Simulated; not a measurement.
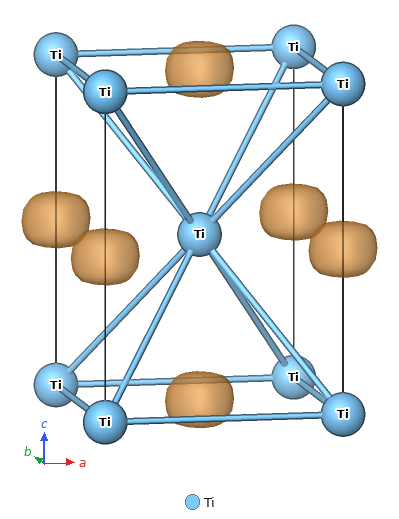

Figure. Ti. Isosurface of the electron localisation function at 0.65 (orange), seen slightly off an axis. Core shells and regions of very low density are left out. Sticks mark near contacts.

Space group I4/mmm; changed on purpose from its base cell (strain -0.025 along x and y, -0.050 along z, atoms carried along); computed pressure about 13 GPa in this cell; computed without spin polarisation.

Computed with an electronic-structure code, DFT PBEsol, scalar-relativistic, plane waves, PAW.

Input file:

```
crystal:
  lattice:
    - [0.0, 1.97925, 1.9285]
    - [1.97925, 0.0, 1.9285]
    - [1.97925, 1.97925, 0.0]
  atoms:
    - { symbol: Ti, position: [0.0, 0.0, 0.0] }
basis:
  ecutwfc: 420
kpoints:
  mp_grid: { grid: [20, 20, 20] }
hamiltonian:
  xc: pbesol
scf:
  occupations: { method: gaussian, width: 0.15 }
output:
  forces: true
  stress: true
  eigenvalues: true
  write_density: true
  write_potential: true
  elf: true
  volumetric_format: npy
```

Command:

```sh
dft run input.yaml --threads 1 --pin off --max-ram 2560MiB --backend cpu --events-out ev --progress --plain --runs-dir out
```

Below, planes, directions and counts refer to the conventional cell (a = 2.80 Å, b = 2.80 Å, c = 3.86 Å, α = 90.00°, β = 90.00°, γ = 90.00°).

> Describe the localisation domains.

The surface consists of two pockets between the atoms, centred on no nucleus (multi-centre or interstitial), counted in one cell of 2 atoms. Regions shared between cells count once. There are no localised bonds or lone pairs at this value.

Values along some short contacts:
Ti–Ti (2.76 Å): the ELF is about 0.20 at the midpoint; no localised pair shows between them.

Timing: the PBEsol single point behind this took 17 s of wall time on one thread of Intel Xeon at 2.5 GHz (Skylake/Cascade Lake), with a peak memory of 0.42 GiB. The host was shared with other jobs. The program was a development build.
